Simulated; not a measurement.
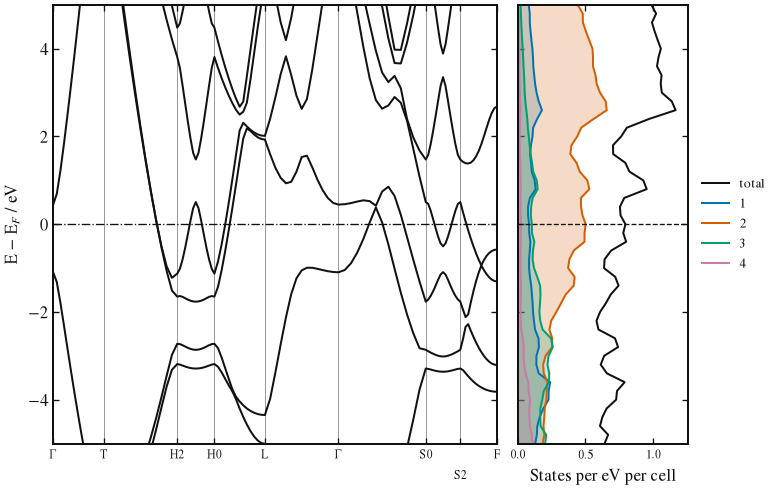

Band structure and density of states. Energies are counted from the Fermi level. The path runs straight from each named point to the next. The partial curves are projected on atomic shells.

The material is InHg, space group R-3m (No. 166), 2 atoms in the cell.

Level of theory: DFT, PBE, all-electron LAPW, scalar-relativistic, no spin polarisation, 11×11×11 k mesh, Fermi-Dirac smearing of 0.05 eV.

Q: Assign each number in the legend. The candidates: Hg 5d, Hg 6s, In 5p, In 5s.

A: 1 is Hg 6s; 2 is In 5p; 3 is In 5s; 4 is Hg 5d.

Q: Does this material conduct, going by its bands?

A: A metal: 3 bands cross the Fermi level along this path.

Spin-orbit coupling is left out, which matters for Hg.

Cost: the run behind this (2 atoms in its input) took 68 s on one thread of Arm Neoverse V1, with a peak memory of 0.67 GiB. The host was shared with other jobs. The program was a development build.
